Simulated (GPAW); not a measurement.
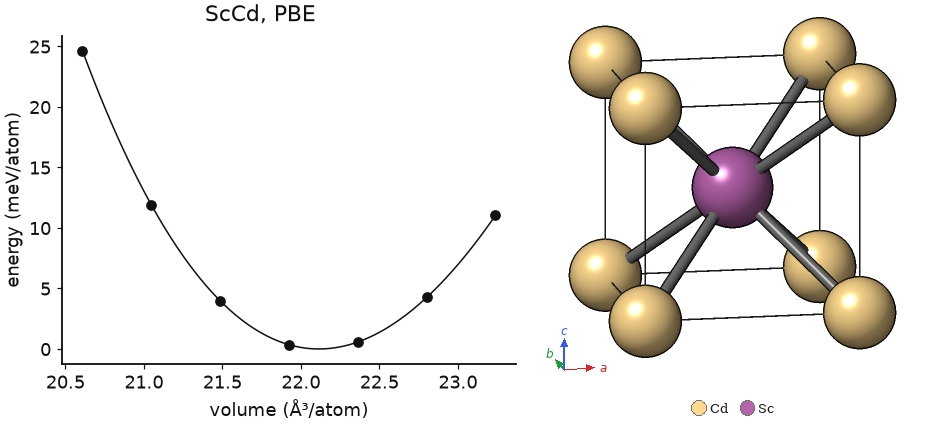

Plotted: energy against volume for ScCd, space group Pm-3m (No. 221). The conventional cell is drawn beside the plot.

Cell as given: a = 3.526 Å, b = 3.526 Å, c = 3.526 Å, α = 90.00°, β = 90.00°, γ = 90.00°; 2 atoms.

Computed with GPAW 26.7.0: PAW DFT in plane waves, on a grid or in atomic orbitals, no spin polarisation; energies at scaled volumes of the given cell, shape and fractions fixed, counted from the fit's minimum, third-order Birch-Murnaghan fit. Level: PBE.

```csv
setting,value
k mesh,8×8×8
occupations,Fermi–Dirac
smearing width,0.05 eV
potentials,GPAW PAW data sets (gpaw data 1.2.1)
wave cutoff,600 eV
program settings,basis pw
```

This calculation gives: equilibrium volume 22.11 Å³/atom and bulk modulus 67.7 GPa.

Now Cd is replaced by Cu on all its sites, which gives ScCu in the same structure. How do these quantities change?

The equilibrium volume falls from 22.11 to 17.32 Å³/atom (−22 %) and the bulk modulus rises from 67.7 to 88.3 GPa (+30 %).

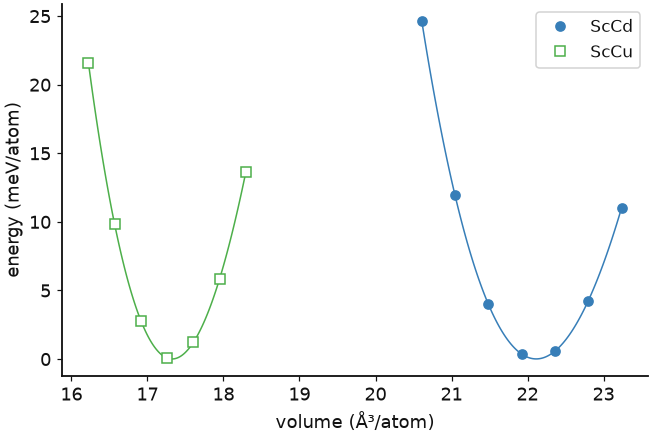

The two results together.

V0 and the bulk modulus come from third-order Birch–Murnaghan fits.

Timing: of two timed runs behind this (PBE equation of state; inputs of 2 atoms), the shorter took 1.7 min of wall time and the longer 1.9 min, on one thread of Arm Neoverse V2. The hosts were shared with other jobs.
